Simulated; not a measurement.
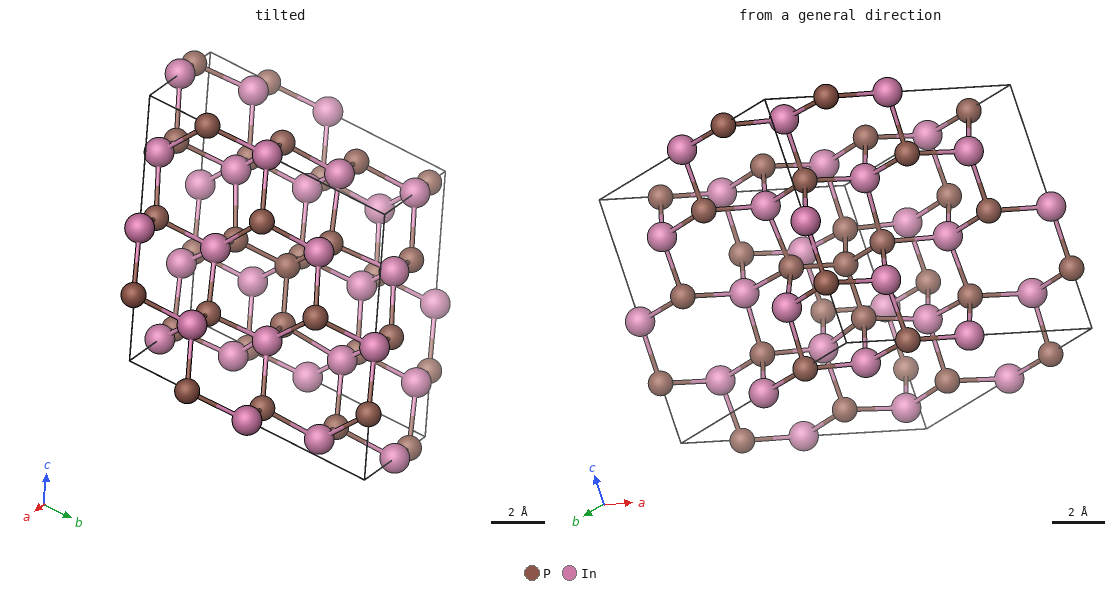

An orthographic ball-and-stick view of the structure, slightly off an axis and from a general direction. The supercell is drawn as a box. The host is InP, in a cell of 32 sites, and the cell carries a charge of +2.

Spot the defect.

Answer. Phosphorus on an indium site (an antisite). It is bonded to four P in a tetrahedral arrangement at about 2.3 Å.

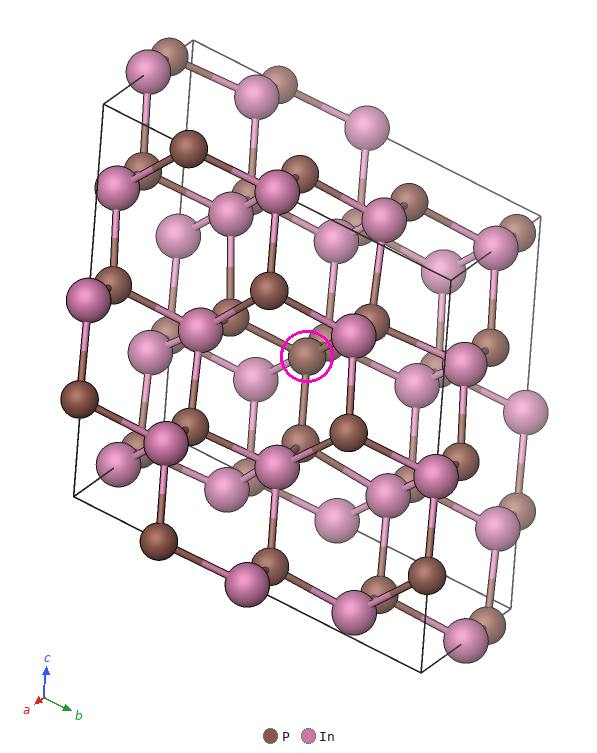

The same cell with a ring at the defect's site.

The atoms were relaxed in the host's cell with DFT PBE, scalar-relativistic, plane waves, PAW.

Time and hardware: a run of the PBE relaxation behind this (32 atoms in its input) took 67 s of wall time on 4 threads of Arm Neoverse V2, with a peak memory of 1.7 GiB. The machine was shared, and the program was a development build.
